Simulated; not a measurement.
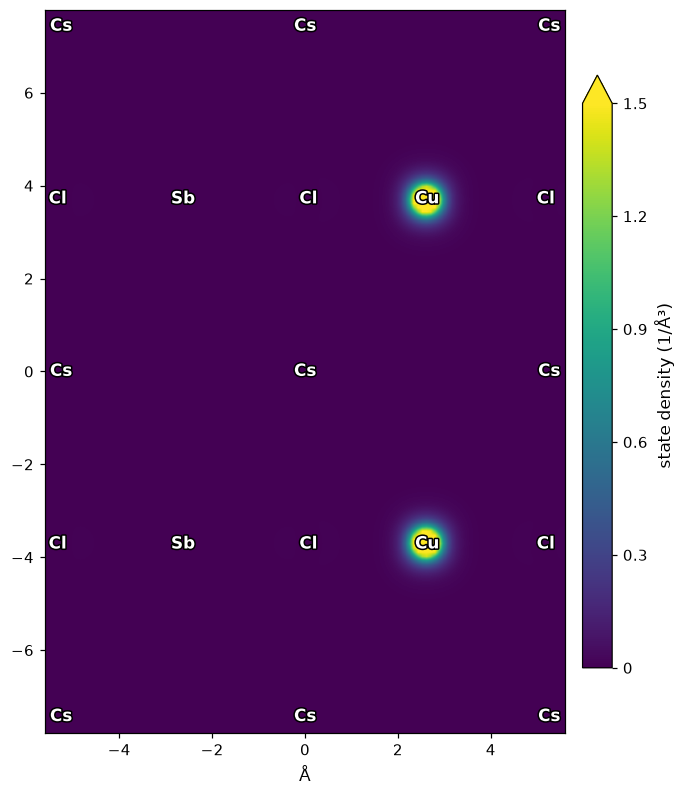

Figure 1: Cs$_{2}$CuSbCl$_{6}$. Density of the Kohn–Sham states from −1.2 to 0.0 eV about the valence-band maximum (the whole upper valence band), scaled to one electron a cell: a map on the (011) plane of the conventional cell.

Space group Fm-3m; the calculation finds a residual pressure of about −4 GPa at this fixed cell. Spin-orbit coupling, left out here, splits and shifts the levels of such heavy elements, by tenths of an eV up to several eV. The cell comes from a database of computed structures, not from a measurement.

The calculation used DFT LDA, scalar-relativistic, plane waves, PAW.

Core electrons are frozen (PAW), so the fields are smoothed inside the atomic spheres.

> What is the character of these states?

Löwdin projections on the PAW files' atomic orbitals give Cu 3d (85 %) and Cl 3p (15 %).
- In space (atomic cells sized by Bader volumes) the density divides as Cu about 80 %, Cl about 15 %, Sb little and Cs little.
- The group holds 10 electrons when full, in the cell of the calculation (10 atoms).
- Little of the density lies between the atoms' surroundings.

Run time: 12 s on 2 threads of Arm Neoverse N1, with other jobs on the host, peak memory 0.6 GiB.
